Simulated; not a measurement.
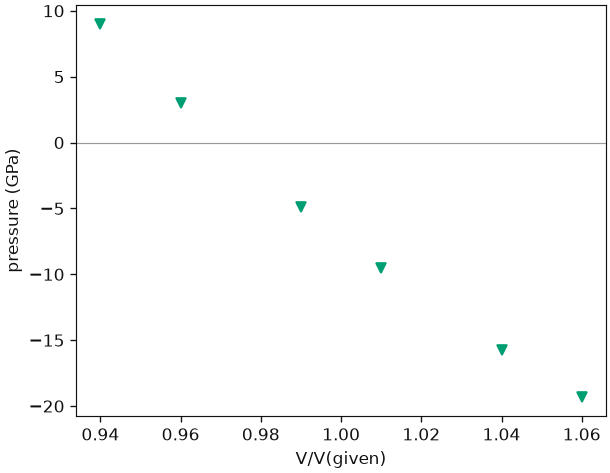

The picture above shows the pressure against V/V(given) for ZrB₂, space group P6/mmm (No. 191).

Cell as given: a = 3.165 Å, b = 3.165 Å, c = 3.520 Å, α = 90.00°, β = 90.00°, γ = 120.00°; 3 atoms.

Calculation: periodic Kohn-Sham DFT of a crystal at fixed atoms, scaled to the stated factor times the given cell; pressure positive in compression. Level: LDA.

```csv
setting,value
method,all-electron PAW
relativity,scalar
k mesh,12×12×9
occupations,Fermi–Dirac
smearing width,0.05 eV
nucleus,Gaussian
```

V(given) is 10.18 Å³/atom.

The points at V/V(given) 0.98, 1.00 and 1.02 are left out of the plot. What values does the calculation give there?

```tsv
V/V(given)	pressure (GPa)
0.98	-2.4
1.00	-7.3
1.02	-11.7
```

Caveats: no gap: field gradients move with the k mesh; the atomic fractions, and in a volume scan the shape, are frozen while scaling, which makes layered, chain and framework solids too stiff.

Cost: 9 timed runs behind this (inputs of 3 atoms) took 14 to 23 s of wall time each (median 15 s), on one thread of Arm Neoverse N1. The hosts were shared, so the times are rough. The program was a development build.
